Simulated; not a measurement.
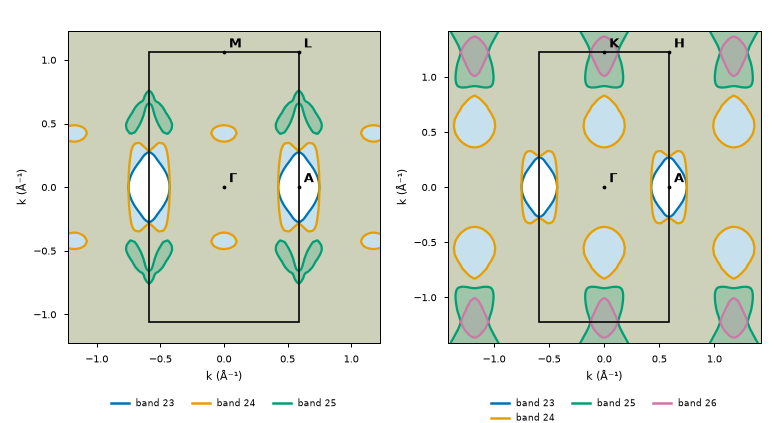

NiS in space group P6_3/mmc: cuts through the Fermi surface in the plane through Γ, A and M and the plane through Γ, A and K, filled states shaded.

Theory: DFT PBEsol, scalar-relativistic, plane waves, PAW; levels and slopes on a dense k mesh at the converged density. Started with collinear moments, which vanished: the result is non-magnetic and both spins have the same bands. Mesh 30×30×16, interpolated with the band slopes. Unrelaxed database geometry (residual pressure −9 GPa).

> At which labelled points is each band filled?

| band | Γ | A | K | H | M | L |
| --- | --- | --- | --- | --- | --- | --- |
| band 23 | filled | empty | filled | filled | filled | filled |
| band 24 | filled | empty | filled | filled | filled | filled |
| band 25 | empty | empty | filled | empty | empty | empty |
| band 26 | empty | empty | filled | empty | empty | empty |

Without a Hubbard term a metal in such a compound can be an artefact; the real solid may be a magnetic insulator.

Run time: the run behind this (4 atoms in its input) took 4.6 min on one thread of Arm Neoverse N1, with a peak memory of 1.3 GiB. Command: `dft run input.yaml --threads 1 --pin off --max-ram 3072MiB --backend cpu --events-out ev --progress --plain --runs-dir out`. The host was shared, and the program was a development build.
